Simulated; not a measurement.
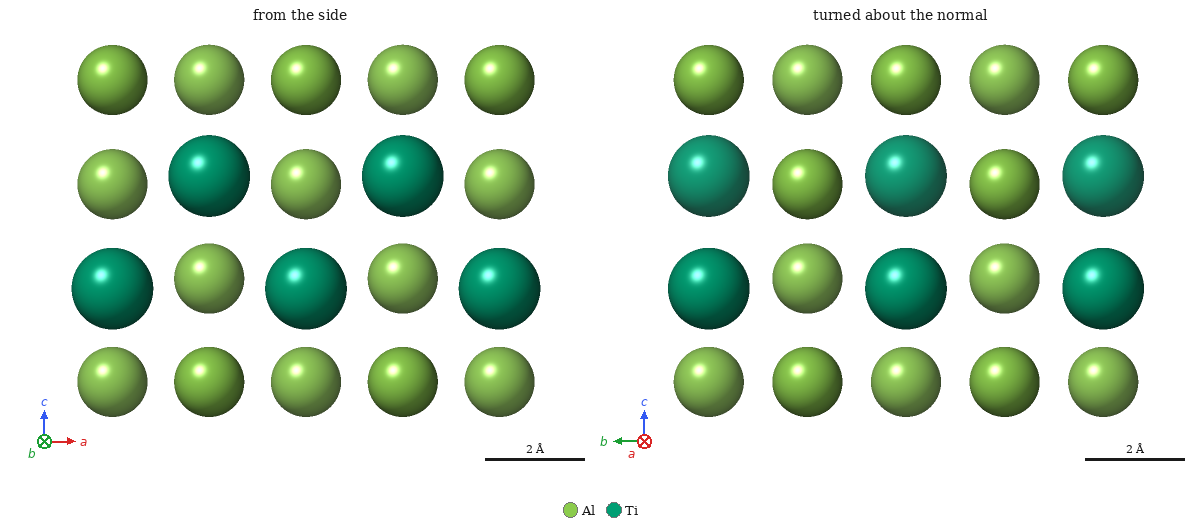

A spheres-only picture of a periodic slab, seen from the side and turned about the normal. The surface normal points up in side views; the vacuum is left out. 2×2 cells are drawn in the plane, with atoms at the edges repeated.

The cell holds 2 Ti, 6 Al. The slab was cut from bulk TiAl2 (Cmmm).

**Which species face the vacuum on either side?**

The top face ends in Al, the bottom face in Al. The two faces are alike.

**How far does the slab extend along the normal?**

About 6 Å from the lowest to the highest atom.

**Write the layer sequence, upper face first.**

Four planes: Al / TiAl / TiAl / Al.

**What facet is shown?**

(0 1 0).

The structure comes from a structure as deposited in the Crystallography Open Database, from which, or from its relaxed cell, a slab was cut. The atoms were relaxed in a fixed cell with the program, DFT PBE, scalar-relativistic, plane waves, PAW, but for four held in place.

A run of the PBE relaxation behind this (8 atoms in its input) took 13 s (wall time) on 2 threads of Intel Xeon 6975P-C (Granite Rapids), with a peak memory of 0.63 GiB. The host was shared, so the time is rough. The program was a development build.
